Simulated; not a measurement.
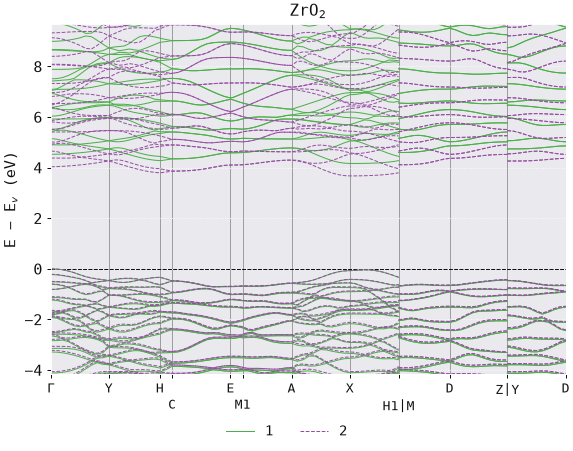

Band structures of monoclinic ZrO2, space group P2_1/c (No. 14), 12 atoms in the cell (a = 5.15 Å, b = 5.20 Å, c = 5.32 Å, α = 90.00°, β = 99.16°, γ = 90.00°), by two methods on the same cell. Each is counted from its own valence-band top.

Which curve is which? The methods: r2SCAN, PBE.

Answer. 1 is r2SCAN; 2 is PBE. r2SCAN gives a gap of 4.17 eV along the path and PBE gives a gap of 3.67 eV along the path.

Settings. r2SCAN: built-in PAW, no spin polarisation, no spin-orbit coupling, 5×5×5 k mesh, 500 eV cutoff, Fermi-Dirac smearing of 0.05 eV. PBE: built-in PAW, no spin polarisation, no spin-orbit coupling, 5×5×5 k mesh, 420 eV cutoff, Fermi-Dirac smearing of 0.05 eV.

In reduced coordinates of the cell that was run, Y is (0, 0, 0.5), H is (−0.434, 0, 0.571), C is (−0.5, 0, 0.5), E is (−0.5, 0.5, 0.5), M1 is (−0.566, 0.5, 0.429), A is (−0.5, 0.5, 0), X is (−0.5, 0, 0), H1 is (−0.566, 0, 0.429), M is (−0.434, 0.5, 0.571), D is (0, 0.5, 0.5) and Z is (0, 0.5, 0). The cell is at 5 GPa in PBE and 1 GPa in r2SCAN. LDA, GGA and most meta-GGA functionals understate gaps. r2SCAN: the PAW data sets were made with another functional.

Wall time of the runs with 12 atoms in the input: PBE band structure, 19 s; r2SCAN band structure, 25 s. They ran on 4 threads of Arm Neoverse V2. Launch command: `dft run input.yaml --threads 4 --pin off --max-ram 11264MiB --backend cpu --events-out ev --progress --plain --runs-dir out`. Each time covers all that its run computed. The hosts were shared with other jobs. The program was a development build.
